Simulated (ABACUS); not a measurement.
# Energy of NiHg along an even scaling of the cell

System: NiHg (P4/mmm, 2 atoms in the cell).
Method: Kohn-Sham DFT of a periodic cell, PBE, PseudoDojo NC SR 0.4.1 PBE standard, spin-polarised (ABACUS 3.10.1).

The 7 runs differ only in the geometry, by an even scaling of the cell at fixed fractional positions. The structure derives from an entry of the Crystallography Open Database.

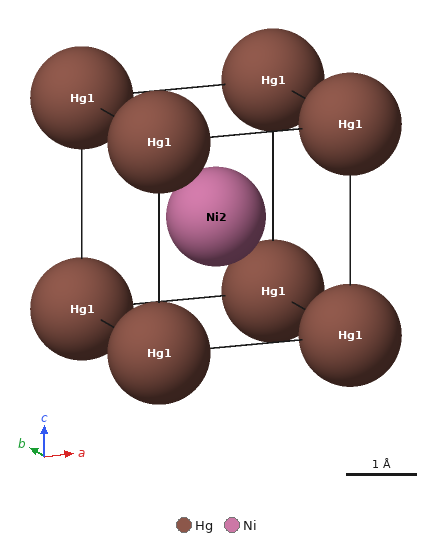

Figure 1. The structure of run 4 (spheres-only view of the cell of the calculation, seen slightly off an axis; atoms are numbered from 1 in the order of the input).

### Input file of run 4
```
INPUT_PARAMETERS
suffix              NiHg
calculation         scf
basis_type          pw
pseudo_dir          ./
symmetry            1
dft_functional      pbe
ecutwfc             98
pseudo_rcut         10
nspin               2
nbands              24
ks_solver           dav
smearing_method     fd
smearing_sigma      0.00367493
scf_thr             1e-08
scf_nmax            100
mixing_type         broyden
mixing_beta         0.4
cal_force           1
cal_stress          1
kpar                4
```

### File STRU of run 4
```
ATOMIC_SPECIES
Hg 200.5920 Hg.upf
Ni 58.6934 Ni.upf

LATTICE_CONSTANT
1.8897261246

LATTICE_VECTORS
2.9839906166 0.0000000000 0.0000000000
0.0000000000 2.9839906166 0.0000000000
0.0000000000 0.0000000000 3.1400000000

ATOMIC_POSITIONS
Direct

Hg
0.0
1
0.0000000000 0.0000000000 0.0000000000 1 1 1 mag 0

Ni
0.0
1
0.5000000000 0.5000000000 0.5000000000 1 1 1 mag 1
```

### File KPT of run 4
```
K_POINTS
0
Gamma
9 9 9 0 0 0
```

Command:
```bash
OMP_NUM_THREADS=1 mpirun -np 4 abacus > log
```

Run 6 differs from it as follows:
```diff
-2.9839906166 0.0000000000 0.0000000000
-0.0000000000 2.9839906166 0.0000000000
-0.0000000000 0.0000000000 3.1400000000
+3.0232581541 0.0000000000 0.0000000000
+0.0000000000 3.0232581541 0.0000000000
+0.0000000000 0.0000000000 3.1813205280
```

### Results, with one run withheld

```csv
run,volume per atom (Å³),"free energy per atom, from the lowest run given (meV)",pressure (GPa)
1,13.141,197.09,33.29
2,13.420,143.94,27.60
3,13.700,100.17,22.57
4,13.980,64.75,18.06
5,14.259,36.77,14.05
6,14.539,?,?
7,14.818,0.00,7.27
```

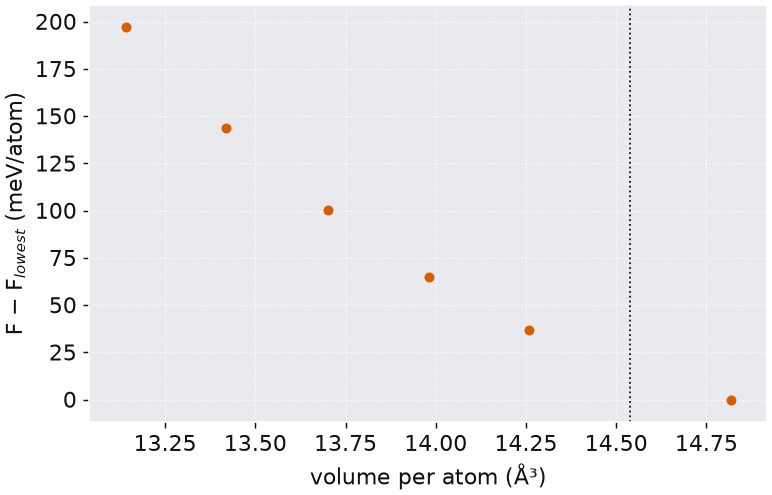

Figure 2. Free energy per atom of the runs given; the dotted line marks run 6.

What should run 6 give?

A cubic polynomial in V^(−2/3) (the Birch–Murnaghan form), fitted to the 6 runs given, misses them by at most 0.05 meV per atom. With x = V^(−2/3) − 0.17324 Å⁻², it reads F = 77.884 + 14840 x + 6.1097e+05 x² + 2.5246e+06 x³ (meV per atom). At run 6 it gives 15.43 meV per atom, and the run itself gives 15.43. The slope of the fit gives a pressure −dF/dV of 10.48 GPa there, and the run prints 10.47 GPa. The fit has no minimum inside this range.

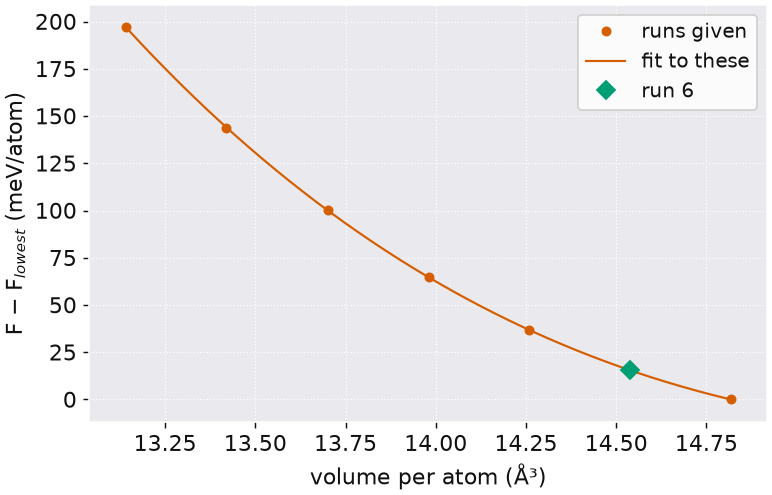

Figure 3. The fit and the withheld run.

### Some lines of the output (run 6)
```
[...]
 E_Fermi        1.4476331172         19.6960590079
 E_Fermi        1.4621256361         19.8932398430
 E_Fermi        1.4656913800         19.9417542778
 E_Fermi        1.4646623068         19.9277530177
 E_Fermi        1.4639943451         19.9186649327
 E_Fermi        1.4640621854         19.9195879478
 E_Fermi        1.4640956590         19.9200433799
 E_Fermi        1.4640878011         19.9199364672
 E_KS(sigma->0) -668.7868972505      -9099.3125503478
 E_Fermi        1.4640762191         19.9197788863
 final etot is -9099.3180341 eV
 EFERMI = 19.919778886 eV
 TOTAL-PRESSURE: 104.706176 KBAR
 !FINAL_ETOT_IS -9099.3180340581475321 eV
```

Notes: Spin–orbit coupling is left out, which matters for Hg.

Time and hardware: 7 timed runs behind this (PBE equation of state; inputs of 2 atoms) needed 51 to 81 s of wall time each (median 58 s), on 4 MPI ranks of Intel Xeon Platinum 8259CL (Skylake/Cascade Lake). The hosts were shared with other jobs, which can slow a run.
